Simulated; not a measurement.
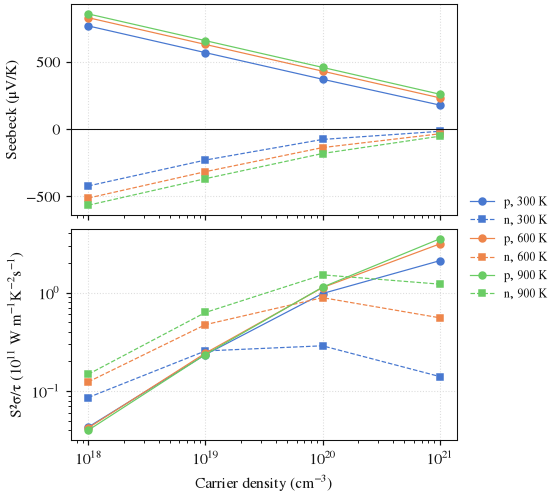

Seebeck coefficient and power factor over the relaxation time against doping (rigid bands, constant relaxation time, mean of three directions).

Calculation on SiO₂, space group R32 (No. 155), 9 atoms in the cell.

DFT LDA, scalar-relativistic, plane waves, PAW, no spin polarisation, 6×6×6 k mesh, Gaussian smearing of 0.02 eV.

Q: What are the Seebeck coefficients at 300 K and 10¹⁹ cm⁻³, and what do they say about the bands?

A: At 300 K and 10¹⁹ cm⁻³ the Seebeck coefficient is 566 μV/K for holes and −232 μV/K for electrons; the larger size for holes shows the larger density-of-states mass of the valence band.

Q: Which case has the largest power factor over τ?

A: The largest power factor over τ is for p type at 10²¹ cm⁻³ and 900 K, about 3.5 × 10¹¹ W m⁻¹ K⁻² s⁻¹.

The bands are interpolated from a finite k mesh, so the values are approximate.

The run behind this (9 atoms in its input, 3 SCF iterations) took 5.8 min of wall time on 4 threads of Arm Neoverse V1, with a peak memory of 1.7 GiB. The host was shared, and the program was a development build.
